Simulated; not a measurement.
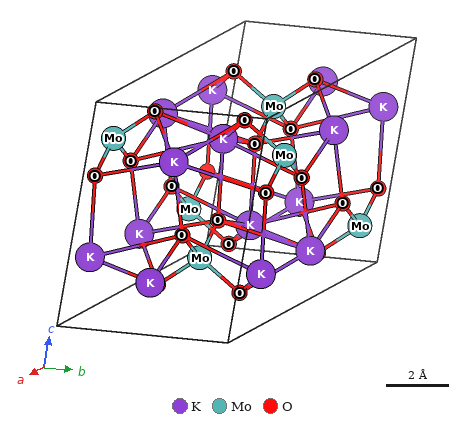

Ball-and-stick representation of a periodic structure, projected slightly off an axis. The edges of the conventional unit cell are marked.

The composition is K₂MoO₄.

**Give the coordination environment of Mo.**

Each Mo has four O in a tetrahedral arrangement at about 1.8 Å.

**What is the coordination of O?**

Four K and one Mo (about 2.7 to 3.2 Å to K, 1.8 Å to Mo).

**How is the structure connected?**

With all bonds counted the structure is a three-dimensional framework. Leaving out the bonds to K, what remains is separate MoO4 groups.

Origin of the cell: a structure listed in the Materials Project. Earlier steps of the study may have refined or changed the cell and positions. A calculation with the program used it as input.

The run behind this (14 atoms in its input) took 24 s of wall time on one thread of Arm Neoverse V2. The host was shared, and the program was a development build.
